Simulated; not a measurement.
The cell of InSe in space group P-6m2. The cell is taken from the end point of a relaxation with DFT PBE+D3(BJ), scalar-relativistic, plane waves, PAW.

```xyz
8
Lattice="4.0355 0.0000 0.0000 -2.0178 3.4949 0.0000 0.0000 0.0000 16.6224" Properties=species:S:1:pos:R:3 pbc="T T T"
In    0.0000    0.0000    9.7078
In    0.0000    0.0000    6.9145
In    0.0000    2.3299   15.2258
In    0.0000    2.3299    1.3966
Se    2.0178    1.1650   13.9404
Se    2.0178    1.1650    2.6820
Se    0.0000    2.3299   10.9918
Se    0.0000    2.3299    5.6305
```

**Take as void every point where the procrystal density (the sum of the densities of spherically averaged neutral Hartree-Fock atoms) is below 0.01 e/bohr³. From Rb on the atoms have core potentials, so only their outer electrons count. What do the voids look like?**

The voids take about 32 % of the cell (75 Å³ of 234.4 Å³) and are bounded by about 160 Å² of surface per cell. Where they connect, they form a three-dimensional network.

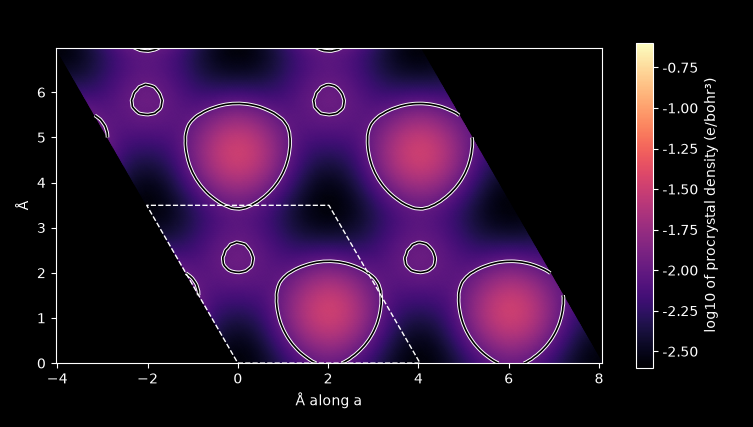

The procrystal density on the section z = 0.238 (parallel to a and b; the dashed line is one cell); the black line bounds the voids.

Cost: a run of the PBE+D3(BJ) cell relaxation behind this (8 atoms in its input) took 2.3 min of wall time on 4 threads of Arm Neoverse V1, with a peak memory of 0.98 GiB. Command: `dft run input.yaml --threads 4 --pin off --max-ram 9216MiB --backend cpu --events-out ev --progress --plain --runs-dir out`. The host was shared, and the program was a development build.
